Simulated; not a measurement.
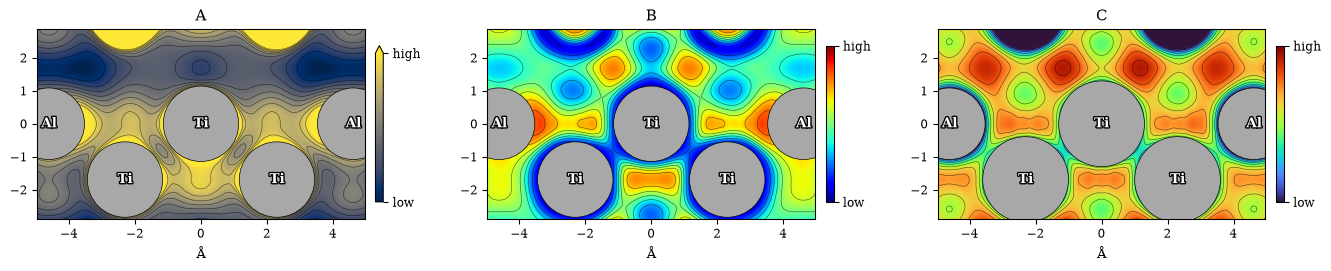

Ti3Al: 3 fields on the (110) plane of the conventional cell, with unlabelled colour scales. Grey discs cover the atomic cores.

Space group P-6m2; a cell that goes back to a database of computed crystals (as listed there, or changed since), not necessarily the ambient phase; computed without spin polarisation; PAW files of the earlier set (soft_1).

The calculation used DFT PBE, scalar-relativistic, plane waves, PAW.

```
Ti Al
1.0
     2.92974    0.00000    0.00000
    -1.46487    2.53723    0.00000
     0.00000    0.00000    9.23153
Ti Al
3 1
Cartesian
  1.4649 0.8457 0.0000
  0.0000 1.6915 6.9279
  0.0000 1.6915 2.3036
  1.4649 0.8457 4.6158
```

**The panels show electron localisation function, electrostatic potential energy of an electron and valence pseudo-density in some order. Assign them.**

Panel A: valence pseudo-density. Panel B: electron localisation function. Panel C: electrostatic potential energy of an electron (low next to the atoms, rising into the space between them). From the grid: Ti–Ti (2.86 Å): ρ is about 0.19 e/Å³ halfway; the ELF is about 0.20 at the midpoint: no localised pair shows between them. Ti–Al (2.86 Å): ρ at the midpoint is about 0.2 e/Å³; the ELF is about 0.40 at the midpoint.

Timing: a run of the PBE single point behind this (4 atoms in its input) took 32 s of wall time on 2 threads of Arm Neoverse N1, with a peak memory of 0.53 GiB. Launch command: `dft run input.yaml --threads 2 --pin off --max-ram 4096MiB --backend cpu --events-out ev --progress --plain --runs-dir out`. The host was shared with other jobs. The program was a development build.
